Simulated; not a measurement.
## Run report: Ru, single-point calculation (part 2 of 2)

Continued. System: Ru (slab, 12 atoms in the cell). Method: DFT LDA, scalar-relativistic, plane waves, PAW, no spin polarisation; cutoff 420 eV, 13×8×1 k-mesh, Gaussian smearing of 0.1 eV. The structure derives from an entry of the Crystallography Open Database.

Output, continued:
```
  k-point 1: bands = ["-63.2489", "-63.2349", "-63.1473", "-63.0781", "-63.0552", "-63.0453", "-62.9738", "-62.9572", "-62.9384", "-62.9374", "-62.6525", "-62.6525", "-33.8100", "-33.7595", "-33.6463", "-33.6375", "-33.5011", "-33.4731", "-33.4108", "-33.2835", "-33.2462", "-33.2315", "-33.1603", "-33.1022", "-33.0593", "-33.0345", "-32.9309", "-32.9290", "-32.8824", "-32.8329", "-32.8284", "-32.8000", "-32.7776", "-32.7690", "-32.7639", "-32.7152", "-32.6973", "-32.6964", "-32.6839", "-32.6712", "-32.6371", "-32.6260", "-32.5962", "-32.5935", "-32.4593", "-32.4585", "-32.3473", "-32.3473", "1.9694", "2.5822", "3.3778", "3.4961", "3.5280", "3.6013", "3.8081", "3.9632", "4.0505", "4.1187", "4.4464", "4.5933", "4.9247", "5.2143", "5.7597", "6.1739", "6.2911", "6.4401", "6.6001", "6.6285", "6.8229", "6.9040", "6.9193", "7.0191", "7.1360", "7.2239", "7.2386", "7.3436", "7.3502", "7.4282", "7.6142", "7.6147", "7.7234", "7.7865", "7.8833", "7.9122", "8.0519", "8.2888", "8.3967", "8.3995", "8.4122", "8.4456", "8.5481", "8.7783", "8.8546", "8.8667", "8.9839", "9.0597", "9.1668", "9.3398", "9.4946", "9.8041", "10.0035", "10.0768", "10.1610", "10.6913", "10.7405", "11.1432", "11.1720", "11.2746", "11.3393", "11.4132", "11.4642", "11.5553", "11.6941", "11.7660", "11.8196", "12.7517"]
  k-point 2: bands = ["-63.2252", "-63.2133", "-63.1292", "-63.0836", "-63.0736", "-63.0488", "-62.9935", "-62.9689", "-62.9337", "-62.9337", "-62.6602", "-62.6602", "-33.7208", "-33.6968", "-33.6506", "-33.6306", "-33.5433", "-33.5021", "-33.4448", "-33.2835", "-33.1413", "-33.1281", "-33.1003", "-33.0748", "-33.0265", "-33.0037", "-32.9716", "-32.9039", "-32.9011", "-32.8458", "-32.8104", "-32.8099", "-32.8053", "-32.7999", "-32.7765", "-32.7684", "-32.7225", "-32.7128", "-32.6844", "-32.6821", "-32.6813", "-32.6497", "-32.6022", "-32.5965", "-32.5102", "-32.5090", "-32.3641", "-32.3641", "2.4679", "3.0188", "3.3298", "3.4987", "3.6970", "3.7024", "3.8934", "3.9603", "4.2464", "4.2813", "4.6413", "4.7783", "5.4344", "5.4374", "5.5231", "5.7628", "5.9620", "6.1919", "6.3966", "6.4554", "6.6408", "6.6769", "6.7983", "6.9023", "6.9632", "6.9815", "7.1447", "7.2049", "7.3255", "7.3480", "7.3580", "7.5664", "7.6632", "7.7064", "7.7603", "7.8150", "8.1263", "8.2260", "8.2543", "8.4610", "8.6764", "8.8431", "9.1045", "9.1761", "9.1880", "9.2214", "9.3415", "9.5605", "9.5965", "9.8195", "9.8307", "9.8336", "10.0503", "10.2385", "10.4330", "10.4898", "10.4972", "10.7447", "10.8375", "11.1052", "11.1186", "11.1992", "11.2723", "11.3691", "11.4964", "11.5319", "11.6763", "12.2132"]
  k-point 34: bands = ["-63.0730", "-63.0730", "-63.0684", "-63.0684", "-62.9920", "-62.9920", "-62.9771", "-62.9771", "-62.8694", "-62.8694", "-62.6121", "-62.6121", "-33.7486", "-33.7486", "-33.7414", "-33.7414", "-33.6739", "-33.6739", "-33.6559", "-33.6559", "-33.4517", "-33.4517", "-33.4098", "-33.4098", "-33.1242", "-33.1242", "-33.0484", "-33.0484", "-33.0238", "-33.0238", "-32.9769", "-32.9769", "-32.9153", "-32.9153", "-32.8862", "-32.8862", "-32.8211", "-32.8211", "-32.8043", "-32.8043", "-32.7790", "-32.7790", "-32.6620", "-32.6620", "-32.6164", "-32.6164", "-32.5530", "-32.5530", "3.6241", "3.6241", "3.6389", "3.6389", "4.0280", "4.0280", "4.0545", "4.0545", "4.4785", "4.4785", "4.8321", "4.8321", "5.1753", "5.1753", "5.2123", "5.2123", "5.5134", "5.5134", "5.7397", "5.7397", "6.1465", "6.1465", "6.1969", "6.1969", "7.1969", "7.1969", "7.6940", "7.6940", "7.9169", "7.9169", "8.1706", "8.1706", "8.4566", "8.4566", "8.5325", "8.5325", "8.7290", "8.7290", "8.7614", "8.7614", "9.3058", "9.3058", "9.5130", "9.5130", "10.3267", "10.3267", "10.5190", "10.5190", "10.7661", "10.7661", "11.1639", "11.1639", "11.4267", "11.4267", "11.4943", "11.4943", "11.5833", "11.5833", "11.6341", "11.6341", "13.1991", "13.1991", "13.5548", "13.5548", "13.7483", "13.7483", "14.0337", "14.0337"]
```

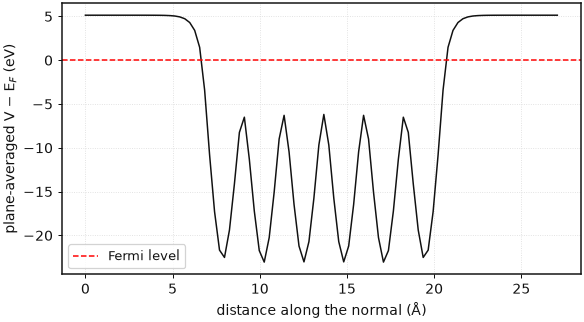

Fig. 1: Plane average of the electrostatic potential energy of an electron across the cell, from the Fermi level. The vacuum level lies 5.14 eV above the Fermi level.

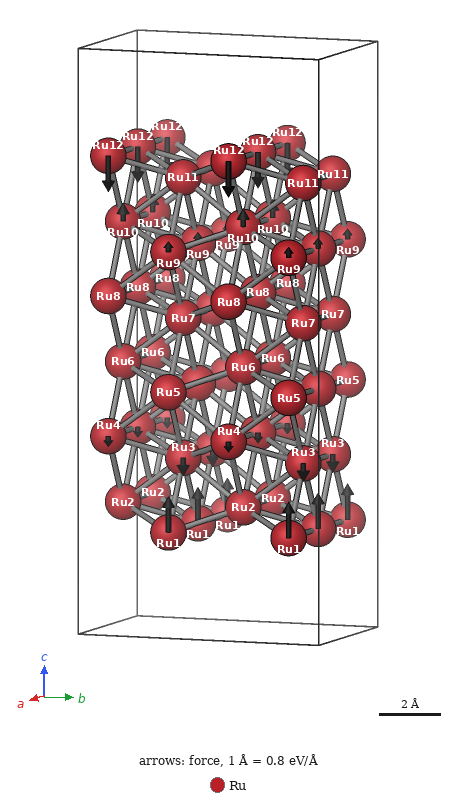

Fig. 2: Forces on the atoms as black arrows (ball-and-stick view of the 2 × 2 repeat of the cell, with the vacuum cut short, seen slightly off an axis; atoms are numbered from 1 in the order of the input); the smallest are left out. The largest act on Ru1, Ru12 (0.97 eV/Å); Ru3, Ru10 (0.50 eV/Å); Ru4, Ru9 (0.29 eV/Å). The geometry is not a stationary point of this energy.

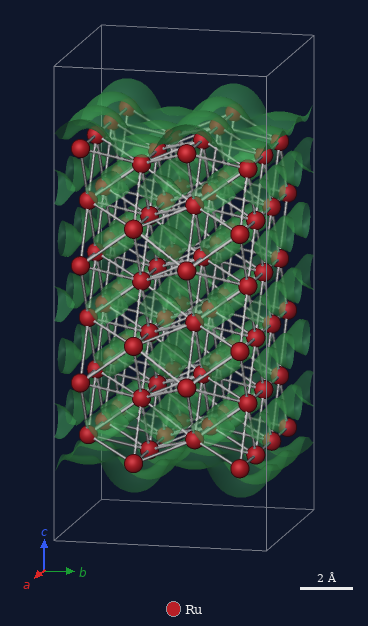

Fig. 3: Isosurface of the valence pseudo-density at 0.3 e/Å³ (green), seen slightly off an axis. Sticks mark near contacts. At this value the density is joined into sheets; it holds about 95 % of the electrons treated as valence (semicore included). On the grid the lowest density along these lines, outside the cores, is 0.46 e/Å³ (Ru–Ru, 2.62 Å) and 0.41 e/Å³ (Ru–Ru, 2.67 Å). Core electrons are frozen (PAW), so the fields are smoothed inside the atomic spheres.

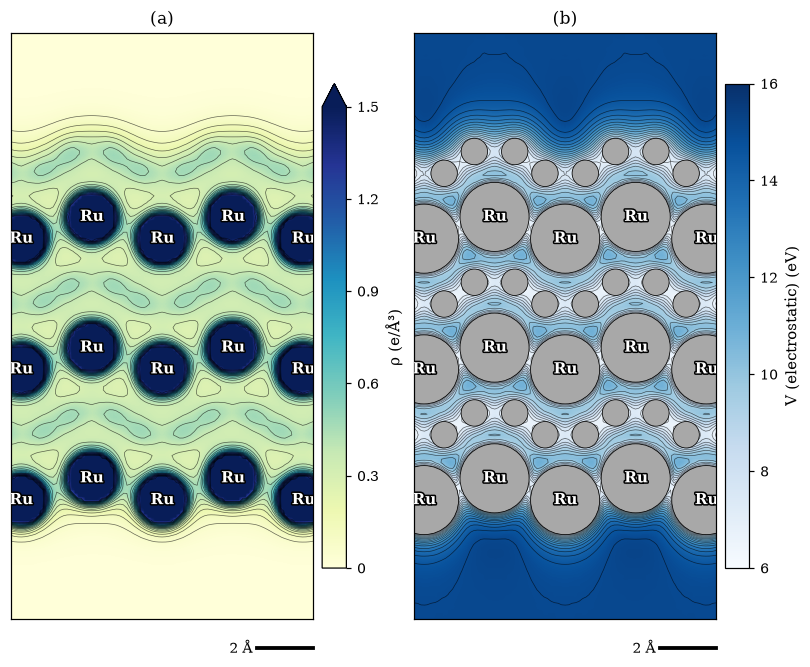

Fig. 4: (a) valence charge density (pseudo); (b) electrostatic potential (local pseudopotential plus Hartree) felt by an electron on the (110) plane of the calculation cell, a cut from vacuum to vacuum. Grey discs, where drawn, cover atomic cores. The section cuts through Ru sites. Ru–Ru (2.62 Å): the density is about 0.46 e/Å³ at the midpoint. The density dies away to nearly zero in the vacuum.

This output came from the following input.

The input:
```yaml
crystal:
  lattice:
    - [2.6738855892, 0.0, 0.0]
    - [0.0, 4.2264228674, 0.0]
    - [0.0, 0.0, 27.3501485174]
  atoms:
    - { symbol: Ru, position: [0.0, 0.75, 0.2742215456] }
    - { symbol: Ru, position: [0.5, 0.25, 0.3024438524] }
    - { symbol: Ru, position: [0.5, 0.75, 0.358888466] }
    - { symbol: Ru, position: [0.0, 0.25, 0.3871107728] }
    - { symbol: Ru, position: [0.0, 0.75, 0.4435553864] }
    - { symbol: Ru, position: [0.5, 0.25, 0.4717776932] }
    - { symbol: Ru, position: [0.5, 0.75, 0.5282223068] }
    - { symbol: Ru, position: [0.0, 0.25, 0.5564446136] }
    - { symbol: Ru, position: [0.0, 0.75, 0.6128892272] }
    - { symbol: Ru, position: [0.5, 0.25, 0.641111534] }
    - { symbol: Ru, position: [0.5, 0.75, 0.6975561476] }
    - { symbol: Ru, position: [0.0, 0.25, 0.7257784544] }
basis:
  ecutwfc: 420
kpoints:
  mp_grid: { grid: [13, 8, 1] }
hamiltonian:
  xc: lda
scf:
  occupations: { method: gaussian, width: 0.1 }
output:
  forces: true
  stress: true
  eigenvalues: true
  write_density: true
  write_potential: true
  elf: true
  volumetric_format: npy
efield:
  axis: 3
  dipole_correction: true
```

Launch command:
```bash
dft run input.yaml --threads 2 --pin off --max-ram 5120MiB --backend cpu --events-out ev --progress --plain --runs-dir out
```

Summary:

- outcome: converged
- electrons treated: 192
- free energy: −69094.3959 eV
- work function, top face: 5.14 eV
- work function, bottom face: 5.14 eV
- Fermi energy: 9.891 eV
- gap on the k-point mesh: none (metallic)
- work function (upper face): 5.14 eV
- largest force (length of the vector): 0.967 eV/Å
- hardware: 2 threads of Intel Xeon (Granite Rapids), 16 GiB of memory available, shared host
- wall time: 50 s (CPU time 1.7 min)
- peak memory: 1.2 GiB

Warnings of the run: the exchange-correlation potential is rough where the density is thin.
